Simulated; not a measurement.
# Te3As2 (Kalgoorlieite) (C2/m): relaxation of cell and atoms with PBEsol

Aim: the relaxation of cell and atoms of Te3As2 (Kalgoorlieite) with PBEsol.

All numbers are computed with an electronic-structure code; they aren't measurements. Logs are shortened: lines on timing, memory, paths and dates and some standing lists are left out, and cuts for length are marked.

## (1) The crystal as given

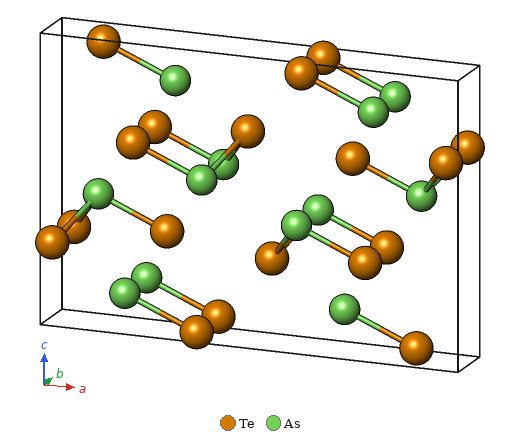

The structure, seen slightly off an axis (tellurium orange, arsenic green).

## (2) Relaxation of cell and atoms, PBEsol

Contents of input.yaml:

```yaml
crystal:
  lattice:
    - [7.17865, -2.00995, 0.0]
    - [7.17865, 2.00995, 0.0]
    - [-0.8811692412, 0.0, 9.859702925]
  atoms:
    - { symbol: Te, position: [0.6256, 0.6256, 0.9645] }
    - { symbol: Te, position: [0.3744, 0.3744, 0.0355] }
    - { symbol: Te, position: [0.2223, 0.2223, 0.661] }
    - { symbol: Te, position: [0.7777, 0.7777, 0.339] }
    - { symbol: Te, position: [0.9711, 0.9711, 0.7132] }
    - { symbol: Te, position: [0.0289, 0.0289, 0.2868] }
    - { symbol: As, position: [0.3867, 0.3867, 0.5594] }
    - { symbol: As, position: [0.6133, 0.6133, 0.4406] }
    - { symbol: As, position: [0.7974, 0.7974, 0.8592] }
    - { symbol: As, position: [0.2026, 0.2026, 0.1408] }
hamiltonian:
  xc: pbesol
  pseudopotentials: { kind: paw }
kpoints:
  mp_grid: { grid: [7, 7, 3] }
scf:
  occupations: { method: fermi_dirac, width: 0.05 }
output:
  forces: true
  stress: true
  eigenvalues: true
  write_density: true
  write_potential: true
  elf: true
  volumetric_format: npy
relax:
  f_tol: 0.01
  max_steps: 40
  cell: { stress_tol: 0.05 }
```

Potentials or basis: built-in PAW.

Command:

```console
$ dft run input.yaml --threads 4 --pin off --max-ram 11264MiB --backend cpu --events-out ev --progress --plain --runs-dir out
```

What it wrote:

```text
Warning: RAYON_NUM_THREADS=4 ignored (pool sized by the plan → 4); use --threads N
Engine: dft, aarch64-unknown-linux-gnu
Pseudopotentials: kind: paw
Pseudopotential: Te, paw, valence charge 16, recommended cutoff 420 eV (normal), Te.paw
Pseudopotential: As, paw, valence charge 15, recommended cutoff 420 eV (normal), As.paw
Functional definition: PBEsol
  exchange = pbesol_x
  correlation = pbesol_c
Crystal: 10 atoms, lattice volume = 284.526 Å³
Basis set: ecut = 420 eV, 5571 PW (Γ), exchange–correlation on 100×100×144 points (8 copies of the dense FFT grid, shifted against one another)
Bands: 94, of which v1, the nominal top of the filled ones, is band 78 counted from 1 (77 counted from 0)
Symmetry: 4 space group operations
Space group: C2/m (ITA 12), of the structure as read, at distance tolerance 6.6e-5 Å
k-points: 44 of 147
Non-local potential: Te, projectors of the file, l = 0: 2, l = 1: 2, l = 2: 2, l = 3: 2
Non-local potential: As, projectors of the file, l = 0: 2, l = 1: 2, l = 2: 3, l = 3: 1
PAW form: soft (Blöchl's): semilocal exchange-correlation on the pseudo side does not see the compensation charge
PAW frozen core: Te, regenerated for the run's functional, and the local potential with it (the file was generated under x = pbe(κ = 0.804, μ = 0.2195149727645171), c = pbe(β = 0.06672455060314922))
PAW frozen core: As, regenerated for the run's functional, and the local potential with it (the file was generated under x = pbe(κ = 0.804, μ = 0.2195149727645171), c = pbe(β = 0.06672455060314922))
PAW one-centre angular grid: Te, 590 points (default); XC on 64 Gauss nodes
PAW one-centre angular grid: As, 590 points (default); XC on 64 Gauss nodes
Initial density: superposition of atomic densities (neutral atoms: chi_scale 0, normalization atom), corrected by the library's trained network
Initial wavefunctions: pseudopotential atomic-orbital guess
Functional: x = pbesol(κ = 0.804, μ = 0.12345679012345678), c = pbesol(β = 0.046)
SCF iter   1: F=—  HF=-60661.279923 eV  |F-HF|=—  |Δ(HF+E_count)|=         —  Δρ=2.21e-3  dr2=2.53e-2  ethr=1.77e-3  ⟨swp⟩=6.5  Hψ=15849  notcnv=0  defer=63
preconditioner: auto → Resta (q_TF=auto, 2.468 Å⁻¹)  ε∞=4.5  [insulator: Δε(μ)=0.447 eV  Ē_g=8.748 eV  σ=0.050 eV  W_gap=0.98  n_scr=66 (ndim 8)  ℏωp=16.5 eV  f_vac=0.017  D(μ)=0.04/eV (n_scr^D=0)  ε∞_Penn≈4.5]
SCF iter   2: F=—  HF=-60661.270809 eV  |F-HF|=—  |Δ(HF+E_count)|=   9.11e-3  Δρ=1.19e-3  dr2=4.27e-3  ethr=1.62e-5  ⟨swp⟩=2.0  Hψ=6182  notcnv=0  defer=126
SCF iter   3: F=—  HF=-60661.270770 eV  |F-HF|=—  |Δ(HF+E_count)|=   3.90e-5  Δρ=5.05e-4  dr2=1.19e-3  ethr=2.74e-6  ⟨swp⟩=3.0  Hψ=7345  notcnv=0  defer=126
SCF iter   4: F=—  HF=-60661.270870 eV  |F-HF|=—  |Δ(HF+E_count)|=   1.00e-4  Δρ=1.86e-4  dr2=1.49e-4  ethr=7.65e-7  ⟨swp⟩=2.0  Hψ=4398  notcnv=0  defer=126
SCF iter   5: F=—  HF=-60661.270916 eV  |F-HF|=—  |Δ(HF+E_count)|=   4.58e-5  Δρ=5.46e-5  dr2=2.16e-5  ethr=9.54e-8  ⟨swp⟩=2.0  Hψ=4990  notcnv=0  defer=126
SCF iter   6: F=—  HF=-60661.270989 eV  |F-HF|=—  |Δ(HF+E_count)|=   7.24e-5  Δρ=2.20e-5  dr2=2.01e-6  ethr=1.39e-8  ⟨swp⟩=2.0  Hψ=7074  notcnv=0  defer=126
SCF iter   7: F=—  HF=-60661.270990 eV  |F-HF|=—  |Δ(HF+E_count)|=   1.24e-6  Δρ=8.41e-6  dr2=3.63e-7  ethr=1.29e-9  ⟨swp⟩=2.0  Hψ=6024  notcnv=0  defer=126
SCF iter   8: F=-60661.270990 eV  HF=-60661.270990 eV  |F-HF|=8.56e-9  |Δ(HF+E_count)|=   9.88e-9  Δρ=3.15e-6  dr2=5.82e-8  ethr=6.41e-11  ⟨swp⟩=15.8  Hψ=31555  notcnv=0
SCF 1 converged in 8 iterations: F = -60661.270990 eV  dr2 = 5.82e-8
relax step   1: F+E_penalty+E_count = -60661.27098987 eV  Δ(F+E_penalty+E_count) = +0.000e0 eV  max|allowed force component| = 1.574e-1 eV/Å  Δτ_max = 0.0000 Å  P = -0.757 GPa  Ω = 284.526 Å³  (8 SCF iters, dr2 threshold 1.00e-7 eV, accepted)
[... 82 lines left out ...]
SCF 8 converged in 6 iterations: F = -60661.319399 eV  dr2 = 5.34e-11
relax step   8: F+E_penalty+E_count = -60661.31939925 eV  Δ(F+E_penalty+E_count) = +1.547e-3 eV  max|allowed force component| = 8.966e-3 eV/Å  Δτ_max = 0.0000 Å  P = +0.000 GPa  Ω = 275.412 Å³  stress off target by 3.35e-2 GPa  SCF on the basis re-selected at this cell (its energy is not comparable with the rows above)  (6 SCF iters)
basis re-selected at this cell: Δ(F+E_penalty+E_count) = +1.547e-3 eV, ΔP = -0.001 GPa vs the last step (what re-selecting the basis moved, of the pressure what is left beyond the Pulay correction that the steps carried, after the strain that the cell walked since its last selection, with what the two solves' SCF thresholds leave and, on support functions, any second-order correction that the steps lacked; it is no measure of the basis error at this ecutwfc). This SCF's stress stands 3.35e-2 GPa from its target on what of the cell is left free (relax.cell.stress_tol is 5.00e-2 GPa) and its largest allowed force component is 8.97e-3 eV/Å (relax.f_tol is 1.00e-2 eV/Å): within both
SCF converged after 6 iterations
Free energy (F): -60661.319399 eV
Harris-Foulkes:  -60661.319399 eV  (|F-HF|=1.46e-11)
Internal energy: -60661.318442 eV  (E = F + TS)
E sigma→0 (E₀):  -60661.318921 eV
Entropy (-TS):   -0.000957 eV (-0.096 meV/atom)
Fermi energy:    9.856198 eV
--- Per-component energies (eV) ---
  E_band       = -2463.437144
  E_kinetic    = 1493.679422
  E_local      = -14499.601003  (includes V_loc(G=0)·N_el)
  E_nonlocal   = -4521.914769
  E_hartree    = 8677.925745
  E_xc         = -1055.911171
  E_vxc        = -942.682506  (∫ρ·V_xc dr)
  E_paw        = -34674.939568  (= ΣΔE_a)
  E_vpaw       = -1348.769259  (= ΣTr[D̂ρ^β])
  E_aug_tail   = -0.001048  (compensation charges beyond the density's cutoff)
  E_ewald      = -16086.670658
  E_core_change = 6.114606  (= ΣΔE_core)
  E_smearing   = -0.000957  (= −TS)
  E_closure    = 0.000000  (closes the sum)
  Σ components = -60661.319399   (vs F -60661.319399, Δ=0.00e0)
--- Forces (eV/Å), atoms counted from 1 ---
  atom   1  Te    -0.00132825     0.00000000    -0.00189045
  atom   2  Te     0.00132825     0.00000000     0.00189045
  atom   3  Te     0.00411145     0.00000000     0.00154527
  atom   4  Te    -0.00411145     0.00000000    -0.00154527
  atom   5  Te    -0.00502063     0.00000000     0.00136073
  atom   6  Te     0.00502063     0.00000000    -0.00136073
  atom   7  As     0.00220086     0.00000000     0.00244063
  atom   8  As    -0.00220086     0.00000000    -0.00244063
  atom   9  As     0.00107465     0.00000000    -0.00896599
  atom  10  As    -0.00107465     0.00000000     0.00896599
  max |Σ_I F_I| component: 0.00e0 eV/Å
--- Stress (GPa, compression-positive) ---
       -0.001904       0.000000      -0.029708
        0.000000      -0.005689       0.000000
       -0.029708       0.000000       0.008511
  P = ⅓ Tr σ = 0.0003 GPa (0.003 kbar)
--- Band table (eV; the first three rows and the last of 44) ---
  k-point 0: bands = ["-27.1990", "-27.1988", "-27.1909", "-27.1909", "-27.1860", "-27.1859", "-27.1720", "-27.1695", "-27.1504", "-27.1491", "-27.1166", "-27.1164", "-27.1040", "-27.1037", "-27.0904", "-27.0900", "-27.0841", "-27.0833", "-27.0821", "-27.0799", "-27.0792", "-27.0771", "-27.0760", "-27.0755", "-27.0707", "-27.0701", "-27.0698", "-27.0678", "-27.0641", "-27.0632", "-26.4887", "-26.4885", "-26.4862", "-26.4862", "-26.4834", "-26.4834", "-26.4789", "-26.4785", "-26.4755", "-26.4723", "-26.4637", "-26.4630", "-26.4625", "-26.4623", "-26.4512", "-26.4502", "-26.4428", "-26.4422", "-26.4339", "-26.4332", "-4.4438", "-3.3077", "-3.2754", "-2.0769", "-1.6586", "-1.5717", "-0.0762", "0.4320", "0.5819", "1.3198", "3.7325", "5.8223", "5.8535", "5.9491", "6.1359", "6.6057", "6.7469", "7.1635", "7.2625", "7.5101", "7.5984", "8.5822", "8.7951", "8.8481", "8.8548", "9.1656", "9.2175", "9.2236", "10.8516", "10.9764", "11.1195", "11.2644", "11.2763", "11.4215", "11.6242", "11.7574", "11.9998", "12.2806", "12.6473", "13.0318", "13.3153", "15.0322", "15.1715", "15.3268"]
  k-point 1: bands = ["-27.1990", "-27.1988", "-27.1909", "-27.1909", "-27.1860", "-27.1859", "-27.1720", "-27.1695", "-27.1504", "-27.1491", "-27.1166", "-27.1165", "-27.1040", "-27.1037", "-27.0904", "-27.0900", "-27.0841", "-27.0831", "-27.0824", "-27.0799", "-27.0788", "-27.0774", "-27.0762", "-27.0753", "-27.0707", "-27.0701", "-27.0697", "-27.0678", "-27.0641", "-27.0632", "-26.4887", "-26.4885", "-26.4862", "-26.4862", "-26.4834", "-26.4833", "-26.4789", "-26.4785", "-26.4755", "-26.4723", "-26.4637", "-26.4630", "-26.4625", "-26.4623", "-26.4512", "-26.4502", "-26.4428", "-26.4422", "-26.4339", "-26.4332", "-4.3039", "-3.8982", "-2.7437", "-2.0215", "-1.6172", "-1.4754", "-0.6061", "0.1064", "1.0117", "1.5755", "3.9879", "4.7239", "5.7674", "6.2617", "6.4142", "6.5899", "6.9663", "7.0764", "7.1950", "7.8830", "7.9883", "8.3788", "8.3998", "8.6065", "9.0667", "9.2624", "9.4285", "9.6834", "10.1433", "10.6928", "10.9593", "11.0723", "11.1504", "11.5440", "11.8632", "11.9329", "12.1495", "12.3129", "12.5834", "12.9648", "13.5534", "14.2908", "15.2012", "15.6132"]
  k-point 2: bands = ["-27.1989", "-27.1988", "-27.1906", "-27.1905", "-27.1853", "-27.1852", "-27.1718", "-27.1697", "-27.1505", "-27.1493", "-27.1167", "-27.1166", "-27.1040", "-27.1037", "-27.0904", "-27.0901", "-27.0836", "-27.0827", "-27.0816", "-27.0795", "-27.0791", "-27.0774", "-27.0754", "-27.0749", "-27.0706", "-27.0702", "-27.0699", "-27.0679", "-27.0640", "-27.0631", "-26.4887", "-26.4885", "-26.4869", "-26.4868", "-26.4833", "-26.4833", "-26.4794", "-26.4791", "-26.4751", "-26.4724", "-26.4639", "-26.4629", "-26.4628", "-26.4623", "-26.4513", "-26.4501", "-26.4429", "-26.4423", "-26.4337", "-26.4330", "-4.2732", "-3.1709", "-3.1313", "-1.9324", "-1.6506", "-1.3838", "-0.2788", "0.2998", "0.4948", "1.2489", "3.9210", "5.2989", "5.3988", "5.6816", "5.9012", "6.0053", "6.2929", "6.6520", "6.9225", "7.6309", "7.9295", "8.4001", "8.4682", "8.7297", "8.9539", "9.1212", "9.2931", "9.4034", "10.7694", "10.9232", "11.0812", "11.4028", "11.5311", "11.5901", "11.8681", "12.0915", "12.4378", "12.6298", "12.8720", "13.0702", "13.7881", "14.8274", "15.2735", "15.4372"]
  k-point 43: bands = ["-27.1987", "-27.1986", "-27.1906", "-27.1905", "-27.1853", "-27.1853", "-27.1718", "-27.1696", "-27.1506", "-27.1494", "-27.1167", "-27.1166", "-27.1041", "-27.1038", "-27.0901", "-27.0900", "-27.0832", "-27.0821", "-27.0815", "-27.0799", "-27.0790", "-27.0777", "-27.0756", "-27.0749", "-27.0706", "-27.0700", "-27.0696", "-27.0693", "-27.0644", "-27.0627", "-26.4886", "-26.4886", "-26.4870", "-26.4866", "-26.4833", "-26.4833", "-26.4794", "-26.4792", "-26.4751", "-26.4723", "-26.4639", "-26.4629", "-26.4628", "-26.4622", "-26.4520", "-26.4494", "-26.4427", "-26.4425", "-26.4336", "-26.4330", "-3.9252", "-3.5932", "-3.0283", "-2.1481", "-1.8253", "-1.3628", "-0.5781", "0.0669", "1.2687", "1.8732", "4.8516", "4.9662", "5.1756", "5.6767", "5.9438", "6.2103", "6.5368", "6.6566", "7.0357", "7.2840", "7.4537", "7.6772", "7.7847", "8.0033", "8.6051", "8.7292", "8.9710", "9.0646", "10.8629", "10.9221", "11.1836", "11.3070", "11.6901", "12.0284", "12.1508", "12.3536", "12.4901", "13.0827", "13.6893", "14.0848", "14.1687", "14.6567", "14.7259", "14.9089"]
--- Relaxed structure (7 steps of the walk, 7 accepted, 1 SCFs on fresh bases) ---
  F+E_penalty+E_count = -60661.31939925 eV   max|allowed force component| = 8.966e-3 eV/Å   (the final SCF, on the basis selected at the relaxed cell)
  cell:  # Å, volume = 275.4122 Å³
    - [7.071607711707303, -2.012646001809021, -0.058204128511284495]
    - [7.071607711707303, 2.012646001809021, -0.058204128511284495]
    - [-0.9479719191657178, 0.0, 9.683173626368092]
  atoms:
    - { symbol: Te, position: [0.62335987679506, 0.62335987679506, 0.9616858151449014] }
    - { symbol: Te, position: [0.3766401232049404, 0.3766401232049404, 0.03831418485509877] }
    - { symbol: Te, position: [0.21842251211551197, 0.21842251211551197, 0.6593336465077577] }
    - { symbol: Te, position: [0.7815774878844881, 0.7815774878844881, 0.34066635349224234] }
    - { symbol: Te, position: [0.9708153869988871, 0.9708153869988871, 0.7145453997809812] }
    - { symbol: Te, position: [0.029184613001113045, 0.029184613001113045, 0.2854546002190188] }
    - { symbol: As, position: [0.3847162570662113, 0.3847162570662113, 0.5521267808553936] }
    - { symbol: As, position: [0.6152837429337893, 0.6152837429337893, 0.44787321914460665] }
    - { symbol: As, position: [0.7996057252360707, 0.7996057252360707, 0.8586563702226552] }
    - { symbol: As, position: [0.20039427476392954, 0.20039427476392954, 0.14134362977734502] }
```

Run time: 2.4 min. Hardware: 4 threads of Arm Neoverse V2, shared host; peak memory 1.4 GiB.

What came out:

```yaml
Free_energy: -60661.3194 eV
Relaxed_volume: 27.54 Å³/atom
Relaxed_cell: a = 7.353 Å, b = 7.353 Å, c = 9.729 Å, α = 95.83°, β = 95.83°, γ = 31.77°
Space_group_after_relaxing: C2/m (No. 12)
Energy_gained_by_relaxing: 4.8 meV/atom
Ionic_steps: 8
Pressure_after_relaxing: 0.0 GPa
Largest_force_after_relaxing: 0.009 eV/Å
Band_gap_on_the_k_mesh: 0.34 eV, indirect (least direct gap 0.46 eV)
```

Forces on the atoms (eV/Å):
```
Te  -0.001  0.000 -0.002
Te   0.001  0.000  0.002
Te   0.004  0.000  0.002
Te  -0.004  0.000 -0.002
Te  -0.005  0.000  0.001
Te   0.005  0.000 -0.001
As   0.002  0.000  0.002
As  -0.002  0.000 -0.002
As   0.001  0.000 -0.009
As  -0.001  0.000  0.009
```

The path:
```tsv
step	energy change (eV)	largest force (eV/Å)	volume (Å³)
1	0.0000	0.1576	284.53
2	-0.0180	0.1474	269.85
3	-0.0454	0.0625	276.72
4	-0.0480	0.0471	275.92
5	-0.0488	0.0248	276.28
6	-0.0498	0.0159	275.44
7	-0.0500	0.0090	275.41
8	-0.0484	0.0090	275.41
```

Final structure:
```cif
data_structure
_symmetry_space_group_name_H-M 'P 1'
_symmetry_Int_Tables_number 1
_cell_length_a 7.3527
_cell_length_b 7.3527
_cell_length_c 9.7295
_cell_angle_alpha 95.831
_cell_angle_beta 95.831
_cell_angle_gamma 31.773
_cell_volume 275.41
loop_
_atom_site_label
_atom_site_type_symbol
_atom_site_fract_x
_atom_site_fract_y
_atom_site_fract_z
_atom_site_occupancy
Te1 Te 0.62336 0.62336 0.96169 1
Te2 Te 0.37664 0.37664 0.03831 1
Te3 Te 0.21842 0.21842 0.65933 1
Te4 Te 0.78158 0.78158 0.34067 1
Te5 Te 0.97082 0.97082 0.71455 1
Te6 Te 0.02918 0.02918 0.28545 1
As1 As 0.38472 0.38472 0.55213 1
As2 As 0.61528 0.61528 0.44787 1
As3 As 0.79961 0.79961 0.85866 1
As4 As 0.20039 0.20039 0.14134 1
```

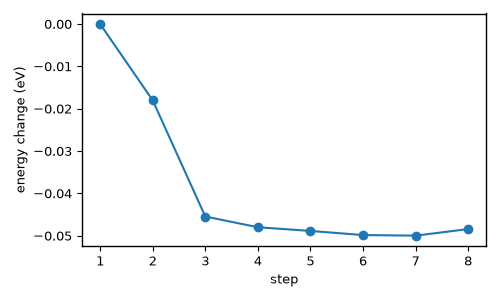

Energy along the run.

The maps below are laid out on the conventional cell.

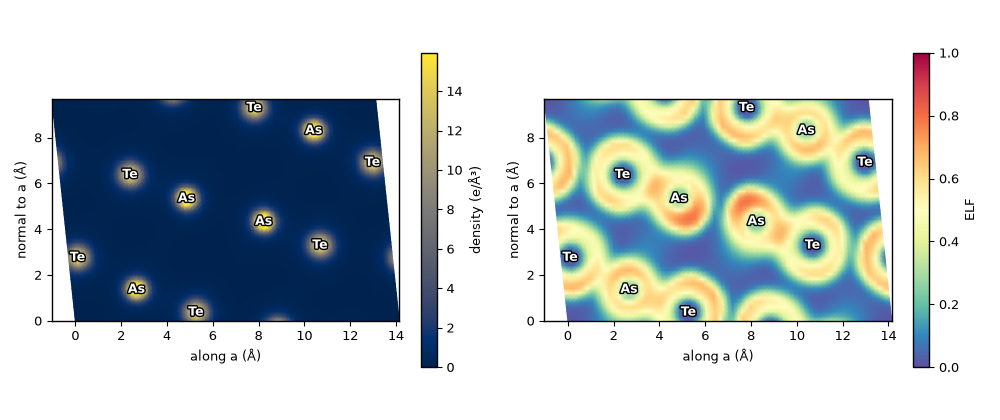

Density (left) and ELF (right) in the ac plane at y = 0.000 (fractional), which holds Te and As. Only atoms in the plane are labelled; the density scale stops at 15.94 e/Å³. Both are smooth pseudo-fields of the valence electrons: close to the nuclei they are not physical.

Maxima of ELF: 0.79 beside As, off the lines to its neighbours, 1.0 Å from As; 0.69 beside Te, off the lines to its neighbours, 1.3 Å from Te; 0.68 on the As–Te line, 1.1 Å from As.

Caveat: odd divisions of the mesh miss points on the zone boundary, where band edges often lie, so the gap on the mesh can be too wide; the plane-wave basis is chosen anew once the cell has moved, so the energies of steps on either side of that aren't comparable; spin-orbit coupling is left out, which moves the levels of the heavy elements. Zero-point motion and thermal expansion aren't in these numbers.

## (3) For comparison

An earlier run on the cell as given: functional PBEsol; potentials or basis built-in PAW; cutoff 420 eV (not typed: the program's choice for these potentials); k mesh 7 × 7 × 3; occupations fermi-dirac, width 0.05 eV; no spin polarisation.

- Pressure: -0.8 GPa
- Largest force: 0.158 eV/Å
- Band gap on the k mesh: 0.43 eV, indirect (least direct gap 0.44 eV)
